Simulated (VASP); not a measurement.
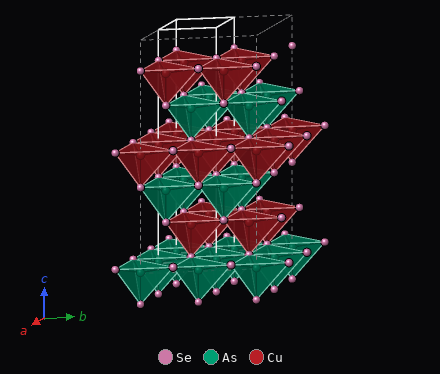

Polyhedra are drawn about As and Cu (bonds: As–Se below 2.9 Å and Cu–Se below 2.9 Å); other atoms are plain spheres.

System CuAsSe₂ (space group R3m, No. 160); source of the atomic positions: a cell listed in the Materials Project, as set up for an electronic-structure calculation.

Sharing among the drawn polyhedra:

```
site         polyhedron  corner-sharing neighbours  edge-sharing  face-sharing   bond (Å)
  As  AsSe4 tetrahedron                         12             0             0  2.40–2.59
  Cu  CuSe4 tetrahedron                         12             0             0  2.45–2.58
```

They form a three-dimensional framework of corner-sharing tetrahedra.

Run time: the PBE single point behind this (4 atoms in its input) took 6.5 min on one MPI rank of Intel Xeon Platinum 8488C (Sapphire Rapids). Command: `mpirun -np 1 vasp_std > vasp.out`. The host was shared with other jobs, which can slow a run.
